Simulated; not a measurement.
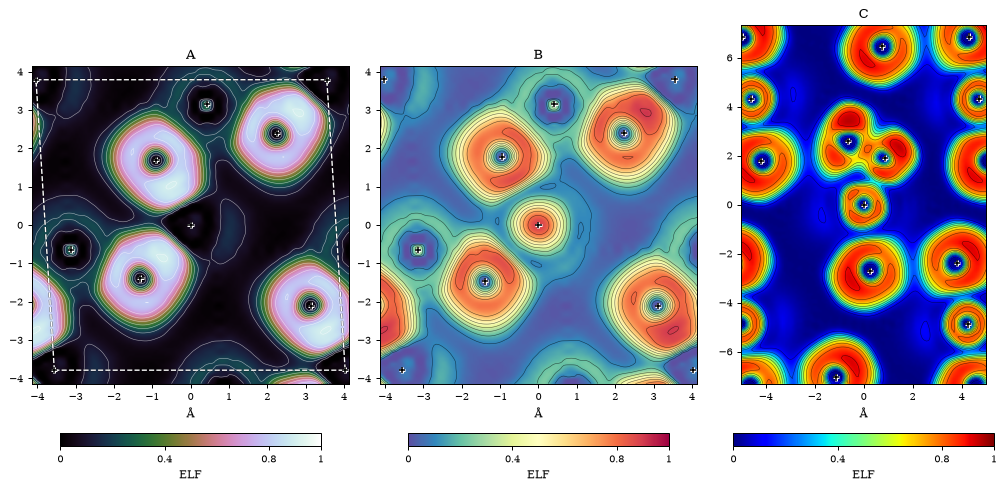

The electron localisation function of 3 systems, each on a plane through atoms (crosses mark nuclei in the plane).

Theory: DFT PBE, scalar-relativistic, plane waves, PAW.

System 1: Zr₉S₁₈N (cell with a defect), the (101̄) plane of the calculation cell. Spin-polarised.

```
CELL_PARAMETERS angstrom
5.52781 3.19148 6.75791
-5.52781 3.19148 6.75791
0.00000 -6.38297 6.75791
ATOMIC_POSITIONS crystal
Zr 0.00133 0.33324 0.67129
Zr 0.98520 0.65835 0.33599
Zr 0.33076 0.00508 0.66274
Zr 0.02044 0.01311 0.02006
Zr 0.33106 0.33732 0.33073
Zr 0.66872 0.67597 0.66844
Zr 0.33617 0.65838 0.98487
Zr 0.66315 0.00517 0.33045
Zr 0.67154 0.33318 0.00096
S 0.48722 0.48519 0.80983
S 0.48415 0.82105 0.48374
S 0.82613 0.15349 0.82575
S 0.48353 0.15471 0.14718
S 0.81021 0.48512 0.48698
S 0.14536 0.83162 0.82562
S 0.82602 0.83162 0.14512
S 0.14749 0.15475 0.48320
S 0.14729 0.48765 0.14705
S 0.17865 0.52263 0.50885
S 0.20718 0.83607 0.20678
S 0.51318 0.18829 0.51291
S 0.19608 0.19897 0.83408
S 0.50912 0.52264 0.17826
S 0.85147 0.85082 0.51182
S 0.51205 0.85081 0.85113
S 0.83435 0.19907 0.19571
S 0.84917 0.52175 0.84890
N 0.15735 0.02533 0.15727
```

System 2: Al₃Ga₁₂FeN₁₆ (cell charge −1, with a compensating background) (cell with a defect), the (001) plane of the calculation cell. Spin-polarised.

```
Fe Al Ga N
1.0
     5.18971    0.00000    5.53203
     5.19748    0.00000   -5.53229
    -5.19359    6.39084    0.00013
Fe Al Ga N
1 3 12 16
Direct
  0.45951 0.79145 0.25000
  0.70941 0.03987 0.74758
  0.95892 0.29259 0.25000
  0.21183 0.54229 0.75242
  0.54062 0.20730 0.25000
  0.79271 0.45713 0.75063
  0.04036 0.70564 0.25000
  0.29208 0.95650 0.74937
  0.66511 0.83318 0.99840
  0.91671 0.08478 0.50160
  0.16320 0.33356 0.00046
  0.41274 0.58309 0.49954
  0.58202 0.41583 0.99770
  0.83432 0.66813 0.50230
  0.08320 0.91821 0.00022
  0.33297 0.16799 0.49978
  0.34811 0.02688 0.25000
  0.60647 0.26180 0.74800
  0.85210 0.51301 0.25000
  0.10847 0.76380 0.75200
  0.47571 0.63721 0.98576
  0.73995 0.90145 0.51424
  0.96740 0.14487 0.99925
  0.21815 0.39561 0.50075
  0.39210 0.22684 0.99846
  0.64364 0.47838 0.50154
  0.89461 0.72747 0.00018
  0.14443 0.97729 0.49982
  0.77462 0.10801 0.25000
  0.02619 0.35977 0.75135
  0.26271 0.59684 0.25000
  0.52484 0.85842 0.74865
```

System 3: AlGa₃N₄, the (001) plane of the calculation cell. Space group Pm; a structure from a database of computed crystals, not necessarily the ambient phase.

Match each panel to its system.

Panel A is system 3, AlGa₃N₄: the plane holds Al, Ga and N. Al–N (1.91 Å): the ELF peaks at about 0.90 between the atoms: a polar covalent bond. Panel B is system 2, Al₃Ga₁₂FeN₁₆: the plane holds Fe, Al, Ga and N. Al–N (1.90 Å): the ELF peaks at about 0.90 between the atoms, as expected for a shared but strongly polarised pair. Panel C is system 1, Zr₉S₁₈N: the plane holds Zr, S and N. S–N (1.64 Å): the ELF peaks at about 0.80 between the atoms (a covalent bond).

Wall times: PBE single point (32 atoms), 6.3 s on 4 threads of AMD EPYC 7B13 (Zen 3); PBE relaxation (2 runs, 28 to 32 atoms), 78 s to 16 min each on 4 threads of virtual AMD Turin (Zen 5). Launch command: `dft run input.yaml --threads 4 --pin off --max-ram 10240MiB --backend cpu --events-out ev --progress --plain --runs-dir out`. Each time covers all that its run computed. The hosts were shared with other jobs. The program was a development build.
